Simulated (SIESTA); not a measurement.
## Na2S: 7 runs along one coordinate

System: Na2S (Fm-3m, 3 atoms in the cell).
Method: Kohn-Sham DFT of a periodic cell, LDA, PseudoDojo 0.4 standard, converted to PSML, no spin polarisation (SIESTA 5.4.2).

The 7 runs differ only in the geometry, by an even scaling of the cell at fixed fractional positions. The structure derives from an entry of the Crystallography Open Database.

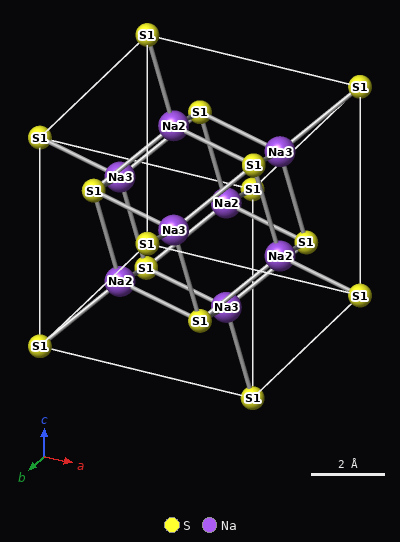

Figure 1. The structure of run 4 (ball-and-stick view of the cell 4 times as large as that of the calculation, set on its symmetry axes, seen at an oblique angle; atoms are numbered from 1 in the order of the input). An atom can appear more than once, as a periodic image.

## Input of run 4
```
SystemName                      Na2S
SystemLabel                     Na2S
NumberOfSpecies                 2
NumberOfAtoms                   3
%block ChemicalSpeciesLabel
  1  16 S
  2  11 Na
%endblock ChemicalSpeciesLabel

LatticeConstant                 1.0 Ang
%block LatticeVectors
     0.0000000000     3.2735000000     3.2735000000
     3.2735000000     0.0000000000     3.2735000000
     3.2735000000     3.2735000000     0.0000000000
%endblock LatticeVectors
AtomicCoordinatesFormat         Fractional
%block AtomicCoordinatesAndAtomicSpecies
     0.0000000000     0.0000000000     0.0000000000  1  S
     0.7500000000     0.7500000000     0.7500000000  2  Na
     0.2500000000     0.2500000000     0.2500000000  2  Na
%endblock AtomicCoordinatesAndAtomicSpecies

%block kgrid.MonkhorstPack
    7   0   0  0.0
    0   7   0  0.0
    0   0   7  0.0
%endblock kgrid.MonkhorstPack
XC.Functional                   LDA
XC.Authors                      PW92
PAO.BasisSize                   DZP
PAO.EnergyShift                 0.003 Ry
Mesh.Cutoff                     800 Ry
OccupationFunction              FD
ElectronicTemperature           0.05 eV
MaxSCFIterations                120
SCF.MustConverge                false
SCF.Mixer.Method                Pulay
SCF.Mixer.Weight                0.25
SCF.Mixer.History               8
SCF.DM.Tolerance                5.0e-05
SCF.H.Tolerance                 1.0e-03 eV
WriteForces                     true
Charge.Mulliken                 end
BandLinesScale                  ReciprocalLatticeVectors
%block BandLines
    1    0.000000   0.000000   0.000000  \Gamma
   12    0.500000   0.000000   0.500000  X
    6    0.500000   0.250000   0.750000  W
    4    0.375000   0.375000   0.750000  K
   13    0.000000   0.000000   0.000000  \Gamma
   11    0.500000   0.500000   0.500000  L
    8    0.625000   0.250000   0.625000  U
    4    0.500000   0.250000   0.750000  W
    9    0.500000   0.500000   0.500000  L
    8    0.375000   0.375000   0.750000  K
    1    0.625000   0.250000   0.625000  U
    4    0.500000   0.000000   0.500000  X
%endblock BandLines
%block PAO.Basis
  Na 4
  n=2 0 2
    2.937 0.000
  n=3 0 2
    9.500 0.000
  n=2 1 2
    3.448 0.000
  n=3 1 1
    9.500
%endblock PAO.Basis
```

Command:
```bash
siesta Na2S.fdf > Na2S.out 2>&1
```

Run 2 has the same physical settings and fractional positions; its lattice vectors (Å) are:
```
   0.000000    3.229258    3.229258
   3.229258    0.000000    3.229258
   3.229258    3.229258    0.000000
```

## Results, with one run withheld

| run | volume per atom (Å³) | free energy per atom, from the lowest run given (meV) | pressure (GPa) | gap on the mesh (eV) |
| --- | --- | --- | --- | --- |
| 1 | 21.982 | 0.00 | 0.11 | 2.47 |
| 2 | 22.450 | ? | ? | ? |
| 3 | 22.918 | 3.34 | −1.20 | 2.33 |
| 4 | 23.385 | 7.72 | −1.77 | 2.26 |
| 5 | 23.853 | 13.62 | −2.27 | 2.20 |
| 6 | 24.321 | 20.90 | −2.72 | 2.14 |
| 7 | 24.789 | 29.45 | −3.12 | 2.08 |

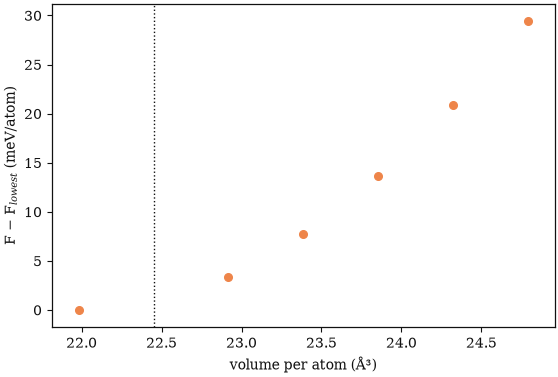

Figure 2. Free energy per atom of the runs given; the dotted line marks run 2.

What should run 2 give?

A cubic polynomial in V^(−2/3) (the Birch–Murnaghan form), fitted to the 6 runs given, misses them by at most 0.01 meV per atom. With x = V^(−2/3) − 0.12185 Å⁻², it reads F = 9.147 − 3447 x + 3.221e+05 x² + 3.2367e+05 x³ (meV per atom). At run 2 it gives 0.71 meV per atom, and the run itself gives 0.72. The slope of the fit gives a pressure −dF/dV of −0.59 GPa there, and the run prints −0.58 GPa. The fit has its minimum at 22.054 Å³ per atom, where V d²F/dV² gives 34.2 GPa: the bulk modulus at this level, since symmetry fixes the shape and the positions. The gap on the mesh goes, without turning, from 2.47 eV in run 1 to 2.08 eV in run 7; run 2 has 2.39 eV. These are gaps of this functional on this mesh, which can miss the band edges; they aren't the measured gap.

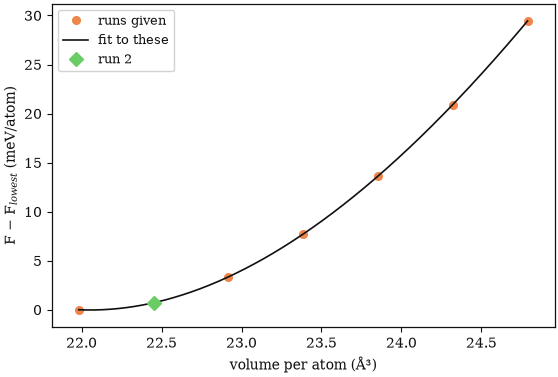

Figure 3. The fit and the withheld run.

## Some lines of the output (run 2)
```
[...]
outcell: Cell volume (Ang**3)        :     67.3501
stepf: Fermi-Dirac step function
siesta: Etot    =     -2785.290215
siesta: FreeEng =     -2785.290215
        iscf     Eharris(eV)        E_KS(eV)     FreeEng(eV)     dDmax    Ef(eV) dHmax(eV)
siesta: E_KS(eV) =            -2786.1543
siesta: E_KS - E_eggbox =     -2786.1543
siesta: Etot    =     -2786.154338
siesta: FreeEng =     -2786.154338
siesta:         Fermi =      -5.698261
siesta: Cell volume =         67.350103 Ang**3
    Orbital volume contribution        =           3.885064 eV
```

Notes: Points of doubt noted for this run: mulliken charges mean little with such far-reaching orbitals. With a small basis of atomic orbitals these values can differ much from converged plane-wave results.

Wall times with 3 atoms in the input: LDA single point (6 runs), 24 to 31 s each on one thread of AMD EPYC 9R45 (Zen 5); LDA band structure, 70 s on one thread of Intel Xeon Platinum 8259CL (Skylake/Cascade Lake). Each time covers all that its run computed. The hosts were shared with other jobs, which can slow a run.
